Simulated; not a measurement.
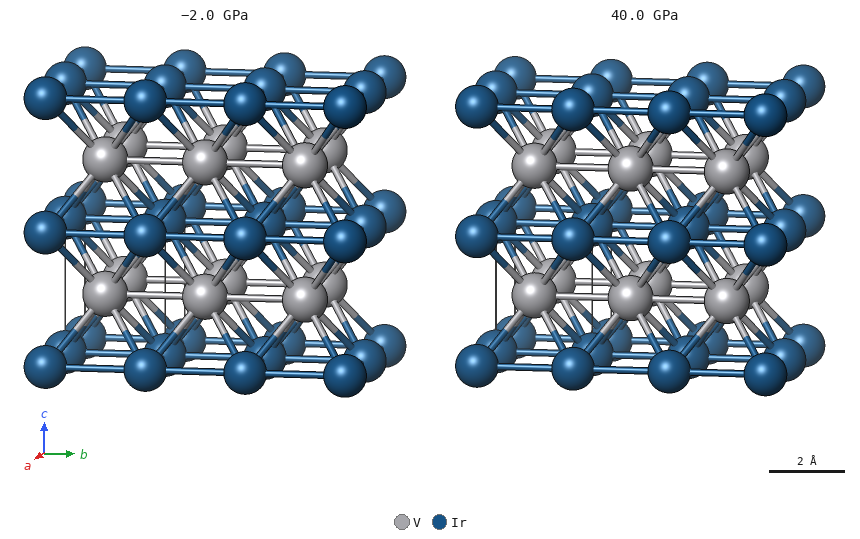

Crystalline VIr (set up in P4/mmm), relaxed (cell and atoms) at several target pressures. The picture shows the first and the last member. The picture is a ball-and-stick view of the cell of the calculation, repeated 2 × 3 × 2 with one cell outlined, seen slightly off an axis.

Computed with an electronic-structure code: DFT PBEsol, scalar-relativistic, plane waves, PAW. Set-up: plane-wave cutoff 420 eV; k-point mesh 16 × 16 × 12; occupations gaussian; smearing width 0.1 eV; no spin polarisation; cell and atoms relaxed; force threshold 0.008 eV/Å.

```
pressure (GPa)  volume (Å³/atom)  a (Å)  c (Å)
          −2.0            13.536  2.726  3.642
           0.0            13.445  2.720  3.634
           2.0            13.360  2.714  3.626
           5.0                 ?      ?      ?
          10.0            13.035  2.692  3.598
          20.0            12.683  2.667  3.566
          40.0            12.104  2.626  3.511
```

**One row is withheld. What does the calculation give there?**

Murnaghan's form V = V₀(1 + B′P/B₀)^(−1/B′), with V₀ = 13.445 Å³ from the row at zero pressure, fits the other rows with B₀ = 302 GPa and B′ = 4.22 (largest miss 0.003 Å³). At 5.0 GPa it gives 13.445 × (1 + 4.22 × 5.0/302)^(−1/4.22) = 13.232 Å³ per atom. The calculation gives 13.233 Å³/atom (a = 2.706 Å, c = 3.616 Å). The estimate is 0.001 Å³/atom too low. From the first member to the last: Ir–Ir 2.726 → 2.626 Å, V–V 2.726 → 2.626 Å, Ir–V 2.652 → 2.555 Å.

The whole series:

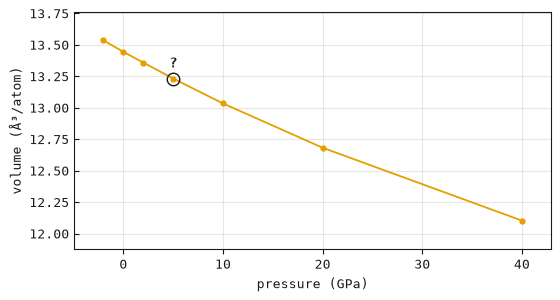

Time and hardware: 7 of the runs behind this (inputs of 2 atoms) needed 50 to 84 s of wall time each (median 68 s), on one thread (processor not recorded). Of these: PBEsol cell relaxation, 81 s. Launch command: `dft run input.yaml --threads 1 --pin off --max-ram 1331MiB --backend cpu --events-out ev --progress --plain --runs-dir out`. The program was a development build.
